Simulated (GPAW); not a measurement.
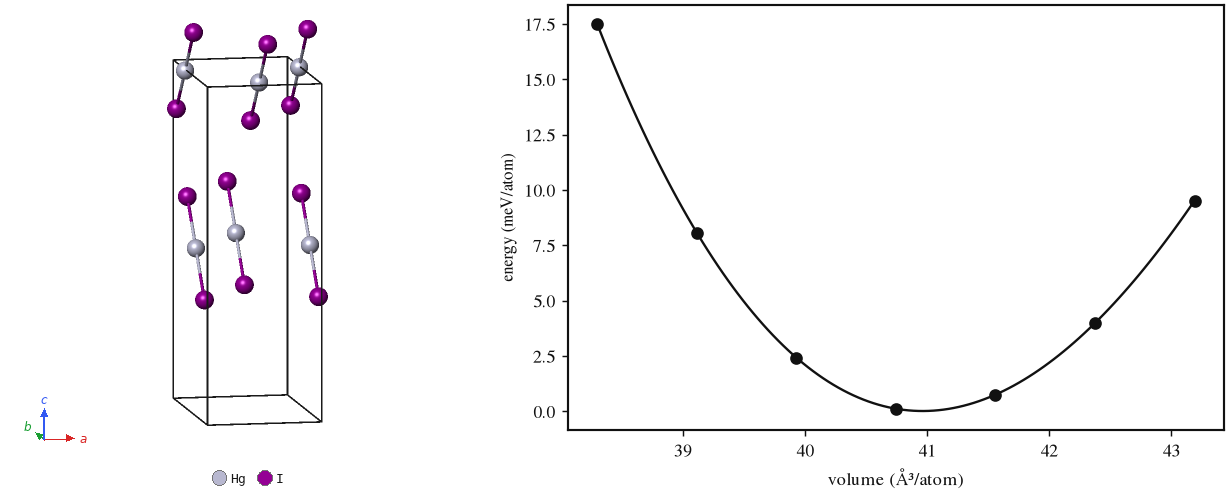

The picture above shows the energy against volume for HgI₂, space group Cmc2_1 (No. 36). The conventional cell is drawn beside the plot.

Starting cell:
```
Hg I
1.0
     2.36680   -3.70415    0.00000
     2.36680    3.70415    0.00000
     0.00000    0.00000   13.94300
Hg I
2 4
Direct
  0.34140 0.65860 0.50390
  0.65860 0.34140 0.00390
  0.59310 0.40690 0.37110
  0.40690 0.59310 0.87110
  0.08940 0.91060 0.63680
  0.91060 0.08940 0.13680
```

Computed with GPAW 26.7.0: PAW DFT in plane waves, on a grid or in atomic orbitals, no spin polarisation; energies at scaled volumes of the given cell, shape and fractions fixed, counted from the fit's minimum, third-order Birch-Murnaghan fit. Level: PBEsol.

k mesh 5×5×2; occupations Fermi–Dirac; smearing width 0.05 eV; potentials PAW data sets made by gpaw setup for the functional; wave cutoff 600 eV; program settings basis pw.

From this curve and the settings, what does the calculation give for the pressure at the same points?

The pressure falls from 2.24 GPa at volume 38.30 Å³/atom to −1.30 GPa at 43.19 Å³/atom, and changes sign near 40.96 Å³/atom.

```csv
volume (Å³/atom),pressure (GPa)
38.30,2.24
39.12,1.45
39.93,0.76
40.75,0.14
41.56,-0.40
42.38,-0.88
43.19,-1.30
```

Limits of the calculation: spin-orbit coupling left out, heavy elements; the atomic fractions, and in a volume scan the shape, are frozen while scaling, which makes layered, chain and framework solids too stiff.

The PBEsol equation of state behind this (6 atoms in its input) took 17 min (wall time) on one thread of Arm Neoverse V1. The host was shared with other jobs.
